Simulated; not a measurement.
# Run report: C, geometry relaxation (part 3 of 3)

The same run, continued: C (slab, 30 atoms in the cell); DFT PBEsol, scalar-relativistic, plane waves, PAW, no spin polarisation; cutoff 420 eV, 11×5×1 k-mesh, Gaussian smearing of 0.05 eV. The structure derives from an entry of the Crystallography Open Database. It belongs to a series of runs on one base structure; here: (1 0 2) slab, atoms relaxed.

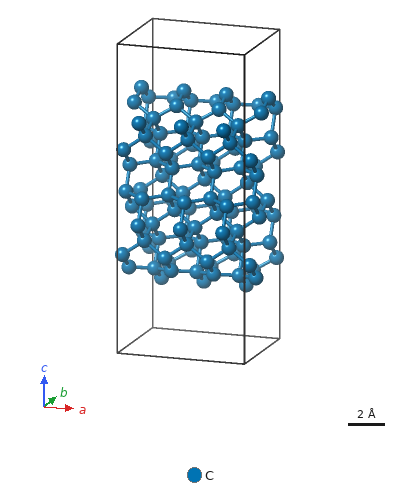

*The geometry at step 5 of the log (ball-and-stick view of the 3 × 1 repeat of the cell, with the vacuum cut short, seen slightly off an axis).*

Trajectory as extended XYZ (Å, eV, eV/Å), 9 frames, from step=1 to step=9
```
30
Lattice="2.4988 0.0000 0.0000 0.0000 6.0037 0.0000 0.0000 0.0000 26.1215" Properties=species:S:1:pos:R:3:forces:R:3 step=1 energy=-7383.80284
C     1.2494    3.8608    7.5000    0.0000   4.1532   2.5425
C     1.2494    5.2630    8.1231    0.0000  -4.9331   0.7682
C     0.0000    1.8990    8.4998    0.0000   1.1342   3.1316
C     1.2494    2.7812    8.6230    0.0000  -2.0399  -3.7157
C     0.0000    5.4208    8.9998    0.0000   1.6279  -2.4857
C     0.0000    0.8193    9.6229    0.0000   0.4246  -0.7344
C     1.2494    3.4590    9.9996    0.0000   0.3049   0.7905
C     0.0000    4.3412   10.1228    0.0000  -0.7649  -0.1140
C     1.2494    0.9772   10.4995    0.0000   0.0530  -0.1177
C     1.2494    2.3794   11.1226    0.0000  -0.0256   0.0100
C     0.0000    5.0191   11.4994    0.0000   0.1653   0.0419
C     1.2494    5.9013   11.6226    0.0000  -0.0598  -0.1090
C     0.0000    2.5372   11.9993    0.0000  -0.0126  -0.0714
C     0.0000    3.9394   12.6224    0.0000  -0.0434   0.0759
C     1.2494    0.5754   12.9991    0.0000   0.0385   0.0827
C     0.0000    1.4576   13.1223    0.0000  -0.0389  -0.0825
C     1.2494    4.0973   13.4991    0.0000   0.0439  -0.0759
C     1.2494    5.4995   14.1222    0.0000   0.0125   0.0710
C     0.0000    2.1354   14.4989    0.0000   0.0597   0.1092
C     1.2494    3.0176   14.6221    0.0000  -0.1653  -0.0417
C     0.0000    5.6573   14.9988    0.0000   0.0256  -0.0103
C     0.0000    1.0558   15.6219    0.0000  -0.0528   0.1177
C     1.2494    3.6955   15.9987    0.0000   0.7649   0.1140
C     0.0000    4.5777   16.1219    0.0000  -0.3049  -0.7905
C     1.2494    1.2136   16.4986    0.0000  -0.4243   0.7343
C     1.2494    2.6159   17.1217    0.0000  -1.6279   2.4856
C     0.0000    5.2555   17.4985    0.0000   2.0395   3.7160
C     1.2494    0.1340   17.6216    0.0000  -1.1343  -3.1320
C     0.0000    2.7737   17.9984    0.0000   4.9330  -0.7681
C     0.0000    4.1759   18.6215    0.0000  -4.1531  -2.5424
30
Lattice="2.4988 0.0000 0.0000 0.0000 6.0037 0.0000 0.0000 0.0000 26.1215" Properties=species:S:1:pos:R:3:forces:R:3 step=2 energy=-7385.76373
C     1.2494    3.9318    7.5496    0.0000   2.1873   2.1524
C     1.2494    5.2067    8.1994    0.0000  -2.8376  -0.4406
C     0.0000    1.9334    8.5952    0.0000   1.1240   1.1583
C     1.2494    2.7782    8.5787    0.0000  -1.8732  -2.1478
C     0.0000    5.4521    9.0026    0.0000   0.8274  -1.5547
C     0.0000    0.8322    9.6485    0.0000   0.7498  -0.7065
C     1.2494    3.4561    9.9863    0.0000   0.3379   0.9474
C     0.0000    4.3372   10.1126    0.0000  -0.4257   0.3766
C     1.2494    0.9812   10.5159    0.0000  -0.1512   0.0790
C     1.2494    2.3859   11.1222    0.0000  -0.0466   0.0367
C     0.0000    5.0162   11.4952    0.0000   0.0243   0.1353
C     1.2494    5.8969   11.6258    0.0000   0.0757  -0.0964
C     0.0000    2.5398   11.9975    0.0000   0.0768  -0.0077
C     0.0000    3.9396   12.6227    0.0000  -0.0799   0.0654
C     1.2494    0.5745   13.0019    0.0000  -0.0226   0.0341
C     0.0000    1.4585   13.1196    0.0000   0.0223  -0.0340
C     1.2494    4.0971   13.4988    0.0000   0.0803  -0.0648
C     1.2494    5.4969   14.1240    0.0000  -0.0772   0.0074
C     0.0000    2.1398   14.4957    0.0000  -0.0756   0.0964
C     1.2494    3.0206   14.6263    0.0000  -0.0240  -0.1353
C     0.0000    5.6509   14.9993    0.0000   0.0465  -0.0370
C     0.0000    1.0518   15.6055    0.0000   0.1514  -0.0790
C     1.2494    3.6995   16.0089    0.0000   0.4256  -0.3769
C     0.0000    4.5807   16.1351    0.0000  -0.3380  -0.9474
C     1.2494    1.2008   16.4730    0.0000  -0.7504   0.7067
C     1.2494    2.5847   17.1189    0.0000  -0.8275   1.5548
C     0.0000    5.2585   17.5428    0.0000   1.8739   2.1475
C     1.2494    0.0996   17.5263    0.0000  -1.1241  -1.1579
C     0.0000    2.8300   17.9221    0.0000   2.8377   0.4403
C     0.0000    4.1050   18.5719    0.0000  -2.1872  -2.1522
30
Lattice="2.4988 0.0000 0.0000 0.0000 6.0037 0.0000 0.0000 0.0000 26.1215" Properties=species:S:1:pos:R:3:forces:R:3 step=3 energy=-7386.26552
C     1.2494    3.9399    7.6605    0.0000  -4.6069  -1.8541
C     1.2494    5.0797    8.1945    0.0000   4.9649   1.7405
C     0.0000    1.9836    8.6424    0.0000  -0.2152  -0.2530
C     1.2494    2.7198    8.5114    0.0000   0.1554  -0.5898
C     0.0000    5.4746    8.9189    0.0000   0.0505   0.5546
C     0.0000    0.8729    9.5980    0.0000  -0.6086   0.5032
C     1.2494    3.4432   10.0106    0.0000   0.7056   0.5089
C     0.0000    4.3275   10.1206    0.0000  -0.0364  -0.2252
C     1.2494    0.9858   10.4958    0.0000  -0.4158  -0.0032
C     1.2494    2.3855   11.1304    0.0000  -0.1487  -0.1658
C     0.0000    5.0160   11.4939    0.0000   0.0807  -0.0613
C     1.2494    5.8992   11.6122    0.0000   0.1383  -0.0909
C     0.0000    2.5410   12.0039    0.0000  -0.1256   0.0288
C     0.0000    3.9384   12.6262    0.0000   0.0554  -0.0984
C     1.2494    0.5741   12.9985    0.0000   0.0412  -0.0910
C     0.0000    1.4588   13.1229    0.0000  -0.0396   0.0905
C     1.2494    4.0983   13.4953    0.0000  -0.0571   0.0964
C     1.2494    5.4957   14.1175    0.0000   0.1269  -0.0276
C     0.0000    2.1375   14.5093    0.0000  -0.1385   0.0908
C     1.2494    3.0207   14.6276    0.0000  -0.0818   0.0612
C     0.0000    5.6512   14.9910    0.0000   0.1492   0.1671
C     0.0000    1.0471   15.6257    0.0000   0.4158   0.0032
C     1.2494    3.7092   16.0008    0.0000   0.0366   0.2262
C     0.0000    4.5935   16.1108    0.0000  -0.7056  -0.5088
C     1.2494    1.1600   16.5235    0.0000   0.6098  -0.5040
C     1.2494    2.5621   17.2025    0.0000  -0.0499  -0.5545
C     0.0000    5.3170   17.6101    0.0000  -0.1561   0.5900
C     1.2494    0.0494   17.4791    0.0000   0.2148   0.2528
C     0.0000    2.9571   17.9270    0.0000  -4.9644  -1.7400
C     0.0000    4.0968   18.4610    0.0000   4.6049   1.8531
30
Lattice="2.4988 0.0000 0.0000 0.0000 6.0037 0.0000 0.0000 0.0000 26.1215" Properties=species:S:1:pos:R:3:forces:R:3 step=4 energy=-7386.23463 accepted=F
C     1.2494    3.8384    7.6134    0.0000   3.2621   0.7959
C     1.2494    5.1109    8.2207    0.0000  -2.0924  -0.9964
C     0.0000    1.8920    8.5840    0.0000   0.4733   0.0544
C     1.2494    2.6012    8.3503    0.0000  -0.5171   0.7993
C     0.0000    5.4482    8.9889    0.0000  -0.2290  -1.4668
C     0.0000    0.8232    9.6297    0.0000   0.4440  -0.3626
C     1.2494    3.4955   10.0613    0.0000  -1.1673   0.3020
C     0.0000    4.3343   10.1014    0.0000  -0.6019   0.6050
C     1.2494    0.9632   10.5048    0.0000   0.3887  -0.0671
C     1.2494    2.3815   11.1218    0.0000   0.2523   0.0611
C     0.0000    5.0194   11.5044    0.0000   0.1365   0.0589
C     1.2494    5.9041   11.6214    0.0000  -0.2476  -0.0158
C     0.0000    2.5340   11.9997    0.0000   0.0038   0.1063
C     0.0000    3.9406   12.6224    0.0000  -0.1222   0.0565
C     1.2494    0.5756   12.9972    0.0000   0.0213   0.2686
C     0.0000    1.4575   13.1243    0.0000  -0.0236  -0.2674
C     1.2494    4.0961   13.4990    0.0000   0.1256  -0.0532
C     1.2494    5.5028   14.1219    0.0000  -0.0060  -0.1103
C     0.0000    2.1327   14.5001    0.0000   0.2467   0.0167
C     1.2494    3.0173   14.6171    0.0000  -0.1351  -0.0588
C     0.0000    5.6552   14.9998    0.0000  -0.2531  -0.0627
C     0.0000    1.0698   15.6167    0.0000  -0.3878   0.0662
C     1.2494    3.7025   16.0201    0.0000   0.6003  -0.6066
C     0.0000    4.5412   16.0603    0.0000   1.1674  -0.3005
C     1.2494    1.2098   16.4918    0.0000  -0.4453   0.3630
C     1.2494    2.5885   17.1325    0.0000   0.2286   1.4665
C     0.0000    5.4354   17.7710    0.0000   0.5161  -0.7991
C     1.2494    0.1408   17.5374    0.0000  -0.4717  -0.0544
C     0.0000    2.9257   17.9008    0.0000   2.0930   0.9963
C     0.0000    4.1982   18.5080    0.0000  -3.2595  -0.7949
30
Lattice="2.4988 0.0000 0.0000 0.0000 6.0037 0.0000 0.0000 0.0000 26.1215" Properties=species:S:1:pos:R:3:forces:R:3 step=5 energy=-7386.72902
C     1.2494    3.9222    7.6550    0.0000   0.0801  -0.0713
C     1.2494    5.1422    8.2106    0.0000   0.0276  -0.0560
C     0.0000    1.9671    8.6408    0.0000  -0.1354   0.0853
C     1.2494    2.7066    8.4984    0.0000   0.0533  -0.2867
C     0.0000    5.4832    8.9542    0.0000   0.0031  -0.2250
C     0.0000    0.8598    9.6298    0.0000  -0.0144  -0.2501
C     1.2494    3.4684   10.0293    0.0000  -0.1547  -0.0418
C     0.0000    4.3342   10.1094    0.0000   0.0365   0.4352
C     1.2494    0.9779   10.5043    0.0000   0.0488   0.2453
C     1.2494    2.3856   11.1253    0.0000   0.0097   0.2234
C     0.0000    5.0192   11.4963    0.0000   0.0409  -0.0033
C     1.2494    5.9013   11.6182    0.0000   0.0008  -0.0592
C     0.0000    2.5395   12.0045    0.0000  -0.0487  -0.0851
C     0.0000    3.9394   12.6236    0.0000  -0.0018   0.0323
C     1.2494    0.5739   12.9980    0.0000   0.0722   0.0674
C     0.0000    1.4591   13.1235    0.0000  -0.0723  -0.0673
C     1.2494    4.0973   13.4978    0.0000   0.0029  -0.0320
C     1.2494    5.4973   14.1170    0.0000   0.0478   0.0840
C     0.0000    2.1354   14.5033    0.0000  -0.0014   0.0593
C     1.2494    3.0175   14.6252    0.0000  -0.0414   0.0037
C     0.0000    5.6511   14.9962    0.0000  -0.0096  -0.2237
C     0.0000    1.0550   15.6171    0.0000  -0.0485  -0.2455
C     1.2494    3.7026   16.0120    0.0000  -0.0366  -0.4358
C     0.0000    4.5683   16.0922    0.0000   0.1542   0.0425
C     1.2494    1.1731   16.4916    0.0000   0.0145   0.2500
C     1.2494    2.5535   17.1673    0.0000  -0.0032   0.2250
C     0.0000    5.3300   17.6231    0.0000  -0.0532   0.2867
C     1.2494    0.0659   17.4807    0.0000   0.1356  -0.0851
C     0.0000    2.8944   17.9108    0.0000  -0.0270   0.0567
C     0.0000    4.1145   18.4665    0.0000  -0.0800   0.0712
30
Lattice="2.4988 0.0000 0.0000 0.0000 6.0037 0.0000 0.0000 0.0000 26.1215" Properties=species:S:1:pos:R:3:forces:R:3 step=6 energy=-7386.74752
C     1.2494    3.9219    7.6323    0.0000  -0.0365   0.0254
C     1.2494    5.1394    8.1939    0.0000  -0.0048   0.0747
C     0.0000    1.9609    8.6244    0.0000   0.0203   0.0366
C     1.2494    2.7005    8.4693    0.0000   0.0222  -0.0439
C     0.0000    5.4778    8.9395    0.0000   0.0466  -0.0791
C     0.0000    0.8561    9.6163    0.0000   0.0146  -0.0031
C     1.2494    3.4602   10.0240    0.0000   0.0659   0.0726
C     0.0000    4.3302   10.1132    0.0000  -0.0811   0.0366
C     1.2494    0.9763   10.5012    0.0000  -0.0086   0.0210
C     1.2494    2.3824   11.1271    0.0000  -0.0173  -0.0318
C     0.0000    5.0193   11.4968    0.0000  -0.0012  -0.0681
C     1.2494    5.9014   11.6162    0.0000  -0.0162  -0.0443
C     0.0000    2.5370   12.0034    0.0000   0.0000  -0.0246
C     0.0000    3.9387   12.6239    0.0000   0.0122   0.0173
C     1.2494    0.5751   12.9983    0.0000   0.0158   0.0134
C     0.0000    1.4579   13.1231    0.0000  -0.0159  -0.0133
C     1.2494    4.0980   13.4976    0.0000  -0.0119  -0.0173
C     1.2494    5.4997   14.1180    0.0000   0.0000   0.0245
C     0.0000    2.1353   14.5052    0.0000   0.0162   0.0444
C     1.2494    3.0174   14.6247    0.0000   0.0013   0.0682
C     0.0000    5.6543   14.9944    0.0000   0.0173   0.0319
C     0.0000    1.0567   15.6202    0.0000   0.0087  -0.0211
C     1.2494    3.7065   16.0083    0.0000   0.0812  -0.0365
C     0.0000    4.5765   16.0975    0.0000  -0.0659  -0.0728
C     1.2494    1.1769   16.5052    0.0000  -0.0149   0.0031
C     1.2494    2.5589   17.1820    0.0000  -0.0468   0.0790
C     0.0000    5.3362   17.6521    0.0000  -0.0222   0.0438
C     1.2494    0.0721   17.4971    0.0000  -0.0203  -0.0367
C     0.0000    2.8974   17.9276    0.0000   0.0048  -0.0746
C     0.0000    4.1149   18.4892    0.0000   0.0364  -0.0254
30
Lattice="2.4988 0.0000 0.0000 0.0000 6.0037 0.0000 0.0000 0.0000 26.1215" Properties=species:S:1:pos:R:3:forces:R:3 step=7 energy=-7386.74905
C     1.2494    3.9231    7.6354    0.0000  -0.0140  -0.0073
C     1.2494    5.1405    8.1969    0.0000   0.0098   0.0325
C     0.0000    1.9645    8.6276    0.0000   0.0032  -0.0018
C     1.2494    2.7023    8.4690    0.0000   0.0024  -0.0030
C     0.0000    5.4811    8.9396    0.0000   0.0175  -0.0421
C     0.0000    0.8587    9.6171    0.0000  -0.0088   0.0095
C     1.2494    3.4625   10.0279    0.0000   0.0272   0.0183
C     0.0000    4.3305   10.1152    0.0000  -0.0419   0.0178
C     1.2494    0.9772   10.5022    0.0000   0.0011  -0.0081
C     1.2494    2.3827   11.1279    0.0000  -0.0057  -0.0176
C     0.0000    5.0199   11.4960    0.0000   0.0055  -0.0193
C     1.2494    5.9016   11.6151    0.0000   0.0024   0.0023
C     0.0000    2.5371   12.0035    0.0000   0.0041   0.0063
C     0.0000    3.9391   12.6240    0.0000  -0.0042   0.0152
C     1.2494    0.5753   12.9983    0.0000   0.0013   0.0050
C     0.0000    1.4577   13.1232    0.0000  -0.0013  -0.0050
C     1.2494    4.0976   13.4975    0.0000   0.0041  -0.0152
C     1.2494    5.4996   14.1179    0.0000  -0.0042  -0.0062
C     0.0000    2.1351   14.5063    0.0000  -0.0023  -0.0023
C     1.2494    3.0168   14.6255    0.0000  -0.0055   0.0193
C     0.0000    5.6540   14.9936    0.0000   0.0057   0.0177
C     0.0000    1.0558   15.6192    0.0000  -0.0011   0.0081
C     1.2494    3.7063   16.0063    0.0000   0.0419  -0.0179
C     0.0000    4.5742   16.0936    0.0000  -0.0271  -0.0183
C     1.2494    1.1743   16.5044    0.0000   0.0088  -0.0094
C     1.2494    2.5556   17.1819    0.0000  -0.0175   0.0422
C     0.0000    5.3344   17.6524    0.0000  -0.0024   0.0030
C     1.2494    0.0685   17.4939    0.0000  -0.0031   0.0018
C     0.0000    2.8962   17.9245    0.0000  -0.0098  -0.0325
C     0.0000    4.1136   18.4861    0.0000   0.0140   0.0073
30
Lattice="2.4988 0.0000 0.0000 0.0000 6.0037 0.0000 0.0000 0.0000 26.1215" Properties=species:S:1:pos:R:3:forces:R:3 step=8 energy=-7386.74921
C     1.2494    3.9228    7.6354    0.0000   0.0153  -0.0108
C     1.2494    5.1404    8.1979    0.0000  -0.0123  -0.0241
C     0.0000    1.9650    8.6273    0.0000  -0.0081  -0.0003
C     1.2494    2.7020    8.4676    0.0000  -0.0004   0.0123
C     0.0000    5.4821    8.9374    0.0000   0.0081   0.0196
C     0.0000    0.8587    9.6168    0.0000   0.0068  -0.0073
C     1.2494    3.4636   10.0290    0.0000  -0.0186   0.0037
C     0.0000    4.3294   10.1156    0.0000   0.0104   0.0124
C     1.2494    0.9774   10.5015    0.0000  -0.0074   0.0055
C     1.2494    2.3825   11.1276    0.0000   0.0063  -0.0025
C     0.0000    5.0204   11.4954    0.0000  -0.0081   0.0021
C     1.2494    5.9018   11.6150    0.0000   0.0056  -0.0084
C     0.0000    2.5370   12.0037    0.0000   0.0009  -0.0025
C     0.0000    3.9390   12.6244    0.0000   0.0023  -0.0097
C     1.2494    0.5753   12.9983    0.0000   0.0006  -0.0009
C     0.0000    1.4577   13.1232    0.0000  -0.0005   0.0008
C     1.2494    4.0977   13.4971    0.0000  -0.0023   0.0097
C     1.2494    5.4997   14.1178    0.0000  -0.0009   0.0025
C     0.0000    2.1350   14.5064    0.0000  -0.0055   0.0084
C     1.2494    3.0164   14.6260    0.0000   0.0081  -0.0021
C     0.0000    5.6543   14.9939    0.0000  -0.0064   0.0025
C     0.0000    1.0556   15.6199    0.0000   0.0074  -0.0055
C     1.2494    3.7073   16.0059    0.0000  -0.0104  -0.0124
C     0.0000    4.5731   16.0924    0.0000   0.0186  -0.0037
C     1.2494    1.1743   16.5047    0.0000  -0.0068   0.0073
C     1.2494    2.5546   17.1841    0.0000  -0.0081  -0.0196
C     0.0000    5.3348   17.6539    0.0000   0.0004  -0.0123
C     1.2494    0.0680   17.4942    0.0000   0.0081   0.0003
C     0.0000    2.8963   17.9236    0.0000   0.0123   0.0241
C     0.0000    4.1139   18.4861    0.0000  -0.0153   0.0108
30
Lattice="2.4988 0.0000 0.0000 0.0000 6.0037 0.0000 0.0000 0.0000 26.1215" Properties=species:S:1:pos:R:3:forces:R:3 step=9 energy=-7386.74927
C     1.2494    3.9232    7.6348    0.0000  -0.0050  -0.0014
C     1.2494    5.1405    8.1973    0.0000   0.0025   0.0032
C     0.0000    1.9650    8.6274    0.0000   0.0020  -0.0011
C     1.2494    2.7026    8.4686    0.0000  -0.0003  -0.0015
C     0.0000    5.4821    8.9379    0.0000   0.0001  -0.0041
C     0.0000    0.8588    9.6167    0.0000  -0.0015   0.0032
C     1.2494    3.4631   10.0288    0.0000   0.0031   0.0018
C     0.0000    4.3296   10.1159    0.0000  -0.0047  -0.0006
C     1.2494    0.9772   10.5016    0.0000   0.0018  -0.0002
C     1.2494    2.3825   11.1276    0.0000  -0.0001  -0.0002
C     0.0000    5.0201   11.4955    0.0000   0.0037   0.0010
C     1.2494    5.9018   11.6148    0.0000  -0.0024   0.0019
C     0.0000    2.5370   12.0037    0.0000   0.0004  -0.0011
C     0.0000    3.9390   12.6242    0.0000   0.0020   0.0018
C     1.2494    0.5753   12.9983    0.0000  -0.0001  -0.0009
C     0.0000    1.4577   13.1232    0.0000   0.0003   0.0008
C     1.2494    4.0977   13.4973    0.0000  -0.0022  -0.0019
C     1.2494    5.4997   14.1178    0.0000  -0.0004   0.0012
C     0.0000    2.1349   14.5066    0.0000   0.0025  -0.0019
C     1.2494    3.0166   14.6260    0.0000  -0.0037  -0.0010
C     0.0000    5.6543   14.9939    0.0000   0.0001   0.0003
C     0.0000    1.0558   15.6198    0.0000  -0.0018   0.0002
C     1.2494    3.7071   16.0055    0.0000   0.0047   0.0006
C     0.0000    4.5736   16.0927    0.0000  -0.0031  -0.0019
C     1.2494    1.1741   16.5048    0.0000   0.0015  -0.0032
C     1.2494    2.5546   17.1835    0.0000  -0.0001   0.0041
C     0.0000    5.3341   17.6529    0.0000   0.0003   0.0014
C     1.2494    0.0679   17.4941    0.0000  -0.0020   0.0011
C     0.0000    2.8962   17.9241    0.0000  -0.0025  -0.0032
C     0.0000    4.1135   18.4866    0.0000   0.0050   0.0014
```

Results in brief

- outcome: converged
- electrons treated: 120
- free energy: −7386.7493 eV
- work function, top face: 5.46 eV
- work function, bottom face: 5.46 eV
- Fermi energy: 3.128 eV
- gap on the k-point mesh: none (metallic)
- final volume: 391.88 Å³
- work function (upper face): 5.46 eV
- largest force (length of the vector) at the end: 0.005 eV/Å
- hardware: 4 threads of AMD EPYC (Zen 3), 32 GiB of memory available, shared host
- wall time: 4.5 min (CPU time 18 min)
- peak memory: 1.3 GiB

Remarks

Warnings of the run: the exchange-correlation potential is rough where the density is thin.
